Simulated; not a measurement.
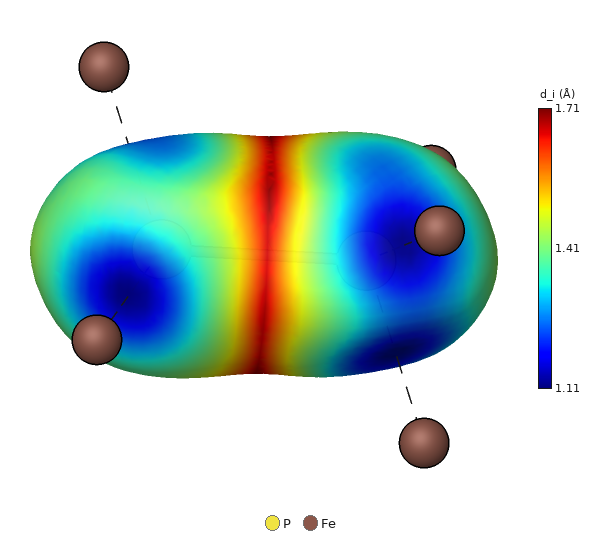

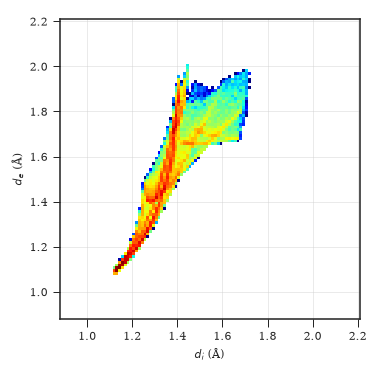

Hirshfeld surface computed for one P$_{2}$ unit (covalently bonded non-metal atoms) in FeP₂ (Pnnm), coloured by d_i. Dashed lines lead to the closest neighbours outside. The second picture is its fingerprint plot, coloured by area on a logarithmic scale (blue little, red much).

The surface is where the fragment's share of the procrystal density (the sum of the densities of spherically averaged neutral Hartree-Fock atoms) equals one half. d_i and d_e are the distances from the surface to the nearest nucleus inside and outside.

Source of the atomic positions: the end point of a relaxation with DFT LDA, scalar-relativistic, plane waves, PAW.

```
Fe P
1.0
     4.88782    0.00000    0.00000
     0.00000    5.54319    0.00000
     0.00000    0.00000    2.67038
Fe P
2 4
Direct
  0.50000 0.50000 0.50000
  0.00000 0.00000 0.00000
  0.32790 0.86670 0.50000
  0.67210 0.13330 0.50000
  0.17210 0.36670 0.00000
  0.82790 0.63330 0.00000
```

### What is the shortest distance from the fragment to an atom outside it?

P–Fe, 2.20 Å.

### How is the surface shared among contacts (nearest atom inside ··· nearest atom outside)?

P···Fe 59 %, P···P 41 %. The surface faces 14 neighbours with more than 2 % of its area each: 8 P + 6 Fe.

### Give the size and shape of the surface.

It encloses about 20.9 Å³, has an area of about 40 Å² and a globularity of 0.92 (1 for a sphere).

### Where does the fingerprint reach closest to the origin?

The smallest d_i + d_e is about 2.2 Å, which belongs to the shortest contact, P···Fe at 2.20 Å; d_e runs from 1.08 to 2.01 Å.

The LDA cell relaxation behind this (6 atoms in its input) took 97 s on one thread of Intel Xeon 6975P-C (Granite Rapids). The command was `dft run input.yaml --threads 1 --pin off --max-ram 2560MiB --backend cpu --events-out ev --progress --plain --runs-dir out`. The host was shared, so the time is rough. The program was a development build.
